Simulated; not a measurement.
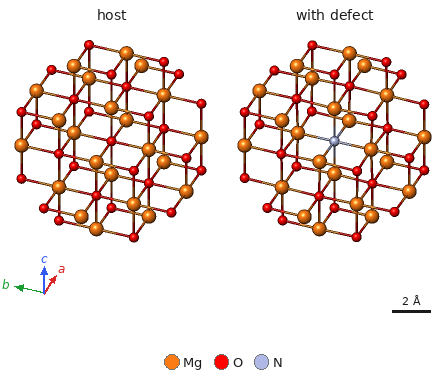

Left: perfect MgO. Right: the same region with one point defect, after relaxing the atoms in a supercell of 32 sites. A ball-and-stick model of the atoms within 6.0 Å of one point, in a slice 5.0 Å thick across the line of sight, seen from a free direction.

These are results of DFT PBE, scalar-relativistic, plane waves, PAW, not measurements. (plane-wave cutoff 420 eV; k-point mesh 1 × 1 × 1; occupations gaussian; smearing width 0.01 eV; no spin polarisation) The cell is small and the k-mesh coarse, so the numbers are rough. A uniform background neutralises the charged cell. The axes drawn are those of the host's conventional cell.

Which defect is it?

An oxygen atom is replaced by nitrogen.

The charge state of the cell is −1.

What does the relaxation do around it?

In the host the O atom has 6 Mg at 2.13 Å; the N atom ends with 6 Mg at 2.08 Å. Of the host's atoms, a magnesium atom moves furthest from its site, by 0.05 Å.

Wall-clock times with 32 atoms in the input, where recorded: PBE single point, 2.7 s; PBE relaxation, 11 s. They ran on 4 threads of Intel Xeon at 2.5 GHz (Skylake/Cascade Lake). This isn't a like-for-like benchmark. The machines were shared with other jobs. The program was a development build.
